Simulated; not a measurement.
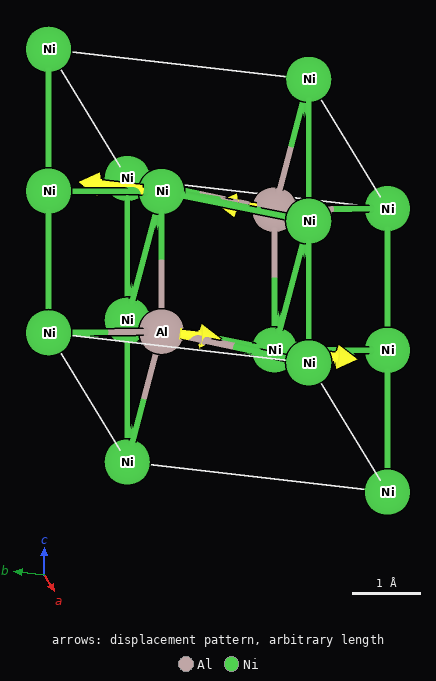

Normal modes of a crystal of AlNi2, space group P-3m1 (No. 164), at the zone centre. The optical levels lie at 130, 147 (×2), 159, 163 (×2), 237 (×2), 273, 313, 335, 342 (×2), 353 (×2) cm⁻¹. One mode is drawn. The yellow arrows give the relative displacements of the atoms. The picture is a ball-and-stick view of the cell of the calculation, seen from a free direction.

These are results of DFT PBEsol, scalar-relativistic, plane waves, PAW, not measurements. Set-up: plane-wave cutoff 420 eV; k-point mesh 12 × 12 × 8; occupations fermi dirac; smearing width 0.15 eV; no spin polarisation.

The frequencies depend somewhat on the k-mesh and the smearing.

> To which level does it belong?

The level at 147 cm⁻¹. This is the E_g mode (doubly degenerate; one member of the set is drawn), optical level 2 of 10, counted from below, Raman-active by symmetry. The Ni (1b) and Ni (1a) atoms stay at rest; all motion is along b; atoms of one kind move against one another, with no net shift of any sublattice; the kinetic energy is shared as Ni 84 %, Al 16 %.

Run time: the PBEsol phonon run behind this took 5.4 min of wall time on 2 threads of Intel Xeon 6975P-C (Granite Rapids), with a peak memory of 3.2 GiB. Launch command: `dft run input.yaml --threads 2 --pin off --max-ram 6144MiB --backend cpu --events-out ev --progress --plain --runs-dir out`. The host was shared, so the time is rough. The program was a development build.
